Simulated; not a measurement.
Consider AlP.

The calculation's input:

```
crystal:
  lattice:
    - [3.7846140713, 0.0, 0.0]
    - [-1.8923070357, 3.2775719293, 0.0]
    - [0.0, 0.0, 6.2119896189]
  atoms:
    - { symbol: P, position: [0.6666666667, 0.3333333333, 0.874931] }
    - { symbol: P, position: [0.3333333333, 0.6666666667, 0.374931] }
    - { symbol: Al, position: [0.6666666667, 0.3333333333, 0.500069] }
    - { symbol: Al, position: [0.3333333333, 0.6666666667, 6.9e-05] }
hamiltonian:
  xc: pbe
  pseudopotentials: { kind: paw }
kpoints:
  mp_grid: { grid: [8, 8, 4] }
scf:
  occupations: { method: fermi_dirac, width: 0.05 }
output:
  forces: true
  stress: true
  eigenvalues: true
  write_density: true
  write_potential: true
  elf: true
  volumetric_format: npy
```

Run with:

```sh
dft run input.yaml --threads 2 --pin off --max-ram 5120MiB --backend cpu --events-out ev --progress --plain --runs-dir out
```

Below, planes, directions and counts refer to the conventional cell (a = 3.78 Å, b = 3.78 Å, c = 6.21 Å, α = 90.00°, β = 90.00°, γ = 120.00°).

Space group P6₃mc; a cell that goes back to a database of computed crystals (as listed there, or changed since), not necessarily the ambient phase; computed pressure about 8 GPa in this cell.

Theory: Kohn-Sham DFT of a periodic cell, PBE, built-in PAW.

Question: What can the converged valence pseudo-density and electron localisation function tell about the bonding?

Answer: Al–P (2.33 Å): ρ is about 0.54 e/Å³ halfway; the ELF peaks at about 0.95 between the atoms, as expected for localised, covalent bonding.

Question: Does the calculation give a band gap?

Answer: It is gapped, with a Kohn–Sham gap of 1.9 eV at the computed k-points, an upper bound to the gap of this method.

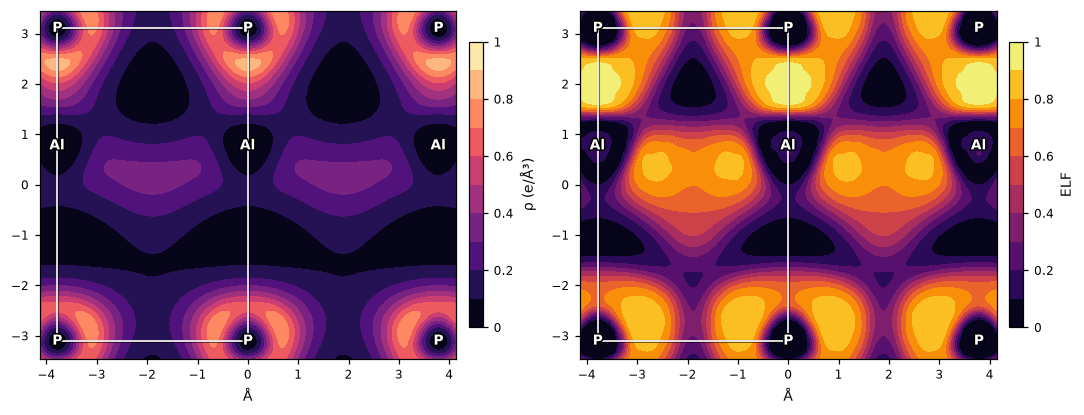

Computed valence pseudo-density and electron localisation function on the (100) plane of the conventional cell, in this order. 

The PBE single point behind this (4 atoms in its input) needed 2.5 s (wall time) on 2 threads of Intel Xeon at 2.7 GHz, with a peak memory of 0.38 GiB. The host was shared, and the program was a development build.
